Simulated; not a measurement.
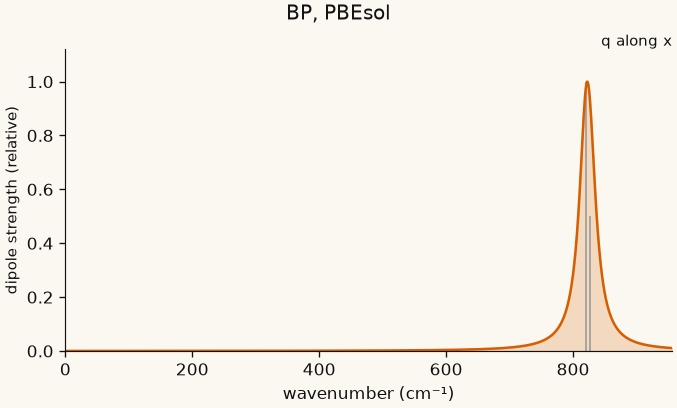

Plotted: polar optical modes, transverse and longitudinal, approaching the zone centre along x for BP, space group F-43m (No. 216). Lines are broadened by Lorentzians of 27 cm⁻¹ full width; the spectrum is scaled to its strongest line.

Structure:
```cif
data_structure
_symmetry_space_group_name_H-M 'P 1'
_symmetry_Int_Tables_number 1
_cell_length_a 3.1840
_cell_length_b 3.1840
_cell_length_c 3.1840
_cell_angle_alpha 60.000
_cell_angle_beta 60.000
_cell_angle_gamma 60.000
_cell_volume 22.82
loop_
_atom_site_label
_atom_site_type_symbol
_atom_site_fract_x
_atom_site_fract_y
_atom_site_fract_z
_atom_site_occupancy
B1 B 0.00000 0.00000 0.00000 1
P1 P 0.75000 0.75000 0.75000 1
```

Calculation: optical phonons of an insulator on the approach to the zone centre along x, y and z with the field of polar modes, imaginary frequencies are negative; plane waves with PAW datasets. Level: PBEsol, no spin polarisation.

wave cutoff 420 eV; k mesh 10×10×10; occupations fixed; pressure 2 GPa.

> Which of the stronger lines are transverse and which longitudinal?

The transverse (TO, twofold) lines lie at 820.6 and the longitudinal (LO) ones at 826.9 cm⁻¹, the same along x, y and z by the cubic symmetry.

Caveats: a crossing between the sampled k points may be missed; response not fully shown to be converged on the k mesh.

The computed values:

```tsv
at	frequency (cm⁻¹)	degeneracy	dipole strength ((D/Å)²/amu)
x	820.6	2	2.08
x	826.9	1	1.04
```

Timing: the PBEsol phonon run behind this took 30 s on one thread of Arm Neoverse V1, with a peak memory of 0.44 GiB. The command was `dft run input.yaml --threads 1 --pin off --max-ram 3072MiB --backend cpu --events-out ev --progress --plain --runs-dir out`. The host was shared, so the time is rough. The program was a development build.
